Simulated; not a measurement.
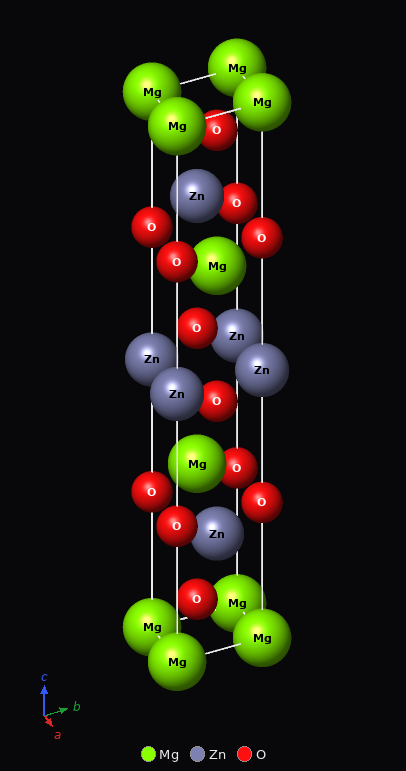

Spheres-only drawing of the structure, looking slightly off an axis. The wireframe shows the conventional unit cell.

> What composition does the cell have?

MgZnO₂. The cell holds 3 Mg, 3 Zn, 6 O, counting shared atoms by their share.

> State the lattice type.

Rhombohedral (trigonal R) lattice; the crystal system is trigonal.

> State the space group and its number.

R-3m (No. 166), with Mg on 3a, Zn on 3b and O on 6c.

> Structure type?

Α-NaFeO₂ type.

The structure comes from a structure listed in the Materials Project. Earlier steps of the study may have refined or changed the cell and positions. A calculation with the program used it as input.

A run of the PBE single point behind this (4 atoms in its input) took 0.89 s of wall time on 4 threads of Intel Xeon Platinum 8559C (Emerald Rapids), with a peak memory of 0.41 GiB. The host was shared, and the program was a development build.
